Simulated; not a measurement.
```
CELL_PARAMETERS angstrom
3.86400 0.00000 0.00000
0.00000 3.86400 0.00000
0.00000 0.00000 3.86400
ATOMIC_POSITIONS crystal
Pt 0.50000 0.50000 0.00000
Pt 0.50000 0.00000 0.50000
Pt 0.00000 0.50000 0.50000
Fe 0.00000 0.00000 0.00000
```

Space group Pm-3m; computed pressure about 10 GPa in this cell; spin-polarised.

The calculation used an electronic-structure code, Kohn-Sham DFT of a periodic cell, PBE, built-in PAW.

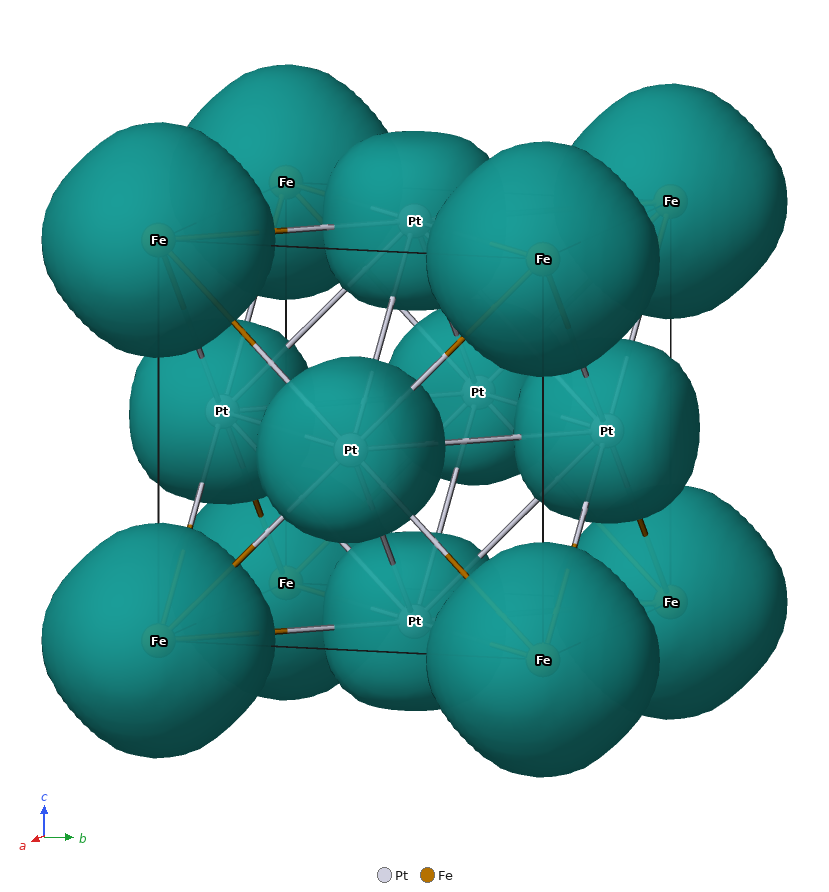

FePt$_{3}$. Isosurface of the magnetisation density (up minus down) at +0.05 e/Å³ (teal), seen slightly off an axis. Sticks mark near contacts.

Core electrons are frozen (PAW), and the valence fields are smoothed inside the atomic spheres.

> Which atoms carry the moments, and with what signs?

The largest spin moments sit on Fe: +3.3 μB in one cell of 4 atoms, with smaller moments on other sites: Pt (up to +0.43 μB): parallel moments (a ferromagnetic arrangement) in this solution. The cell of the calculation (4 atoms) carries 4.5 μB of net spin moment.

The PBE single point behind this (4 atoms in its input) took 4.9 s on 2 threads of AMD EPYC 7R43 (Zen 3), with a peak memory of 0.47 GiB. Command: `dft run input.yaml --threads 2 --pin off --max-ram 5632MiB --backend cpu --events-out ev --progress --plain --runs-dir out`. The host was shared with other jobs. The program was a development build.
